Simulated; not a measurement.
```
Ti O
1.0
     4.98909    0.00000    0.00000
    -2.49454    4.32068    0.00000
     0.00000    0.00000    2.87331
Ti O
3 3
Direct
  0.00000 0.00000 0.00000
  0.33333 0.66667 0.50000
  0.66667 0.33333 0.50000
  0.00000 0.39444 0.00000
  0.39444 0.00000 0.00000
  0.60556 0.60556 0.00000
```

Space group P-62m; a cell that goes back to a database of computed crystals (as listed there, or changed since), not necessarily the ambient phase; computed pressure about −6 GPa in this cell.

Theory: Kohn-Sham DFT of a periodic cell, PBEsol, built-in PAW.

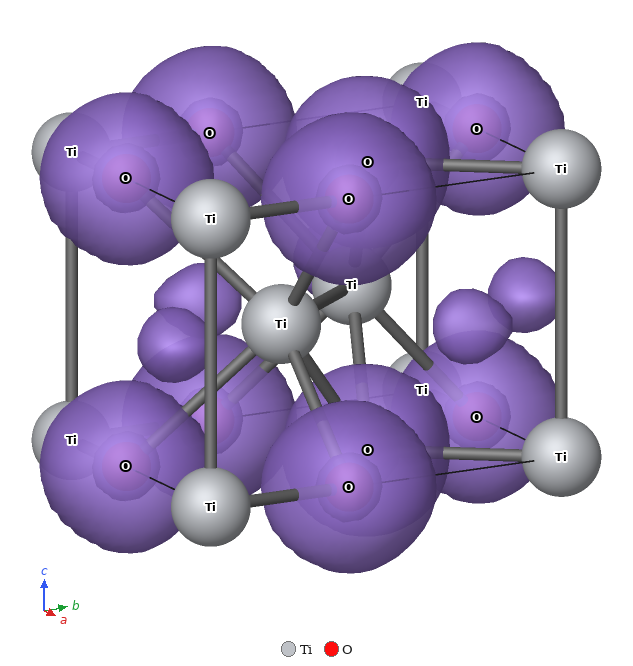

TiO. Isosurface of the ELF at 0.65 (purple), seen slightly off an axis. Core shells and regions of very low density are left out. Sticks mark near contacts.

### Identify the bonds, lone pairs and shells in this picture.

The surface consists of three regions wrapped around O (the valence shell of each) and three pockets between the atoms, centred on no nucleus (multi-centre or interstitial), counted in one cell of 6 atoms. Regions shared between cells count once.

Values along some short contacts:
Ti–O (1.97 Å): the ELF peaks at about 0.85 in the valence shell of O, 0.6 Å from its nucleus, and is about 0.20 at the midpoint: no localised pair shows between them. Ti–Ti (2.87 Å): the ELF is about 0.35 at the midpoint.

### Does the calculation give a band gap?

It has no gap at the Fermi level in this calculation; for some compounds with open d or f shells that is a failure of the functional, or of the magnetic order tried, and not a property.

Run time: the PBEsol band structure behind this (6 atoms in its input) took 15 s of wall time on 2 threads of Arm Neoverse V2, with a peak memory of 0.45 GiB. The command was `dft run input.yaml --threads 2 --pin off --max-ram 5632MiB --backend cpu --events-out ev --progress --plain --runs-dir out`. The host was shared, so the time is rough. The program was a development build.
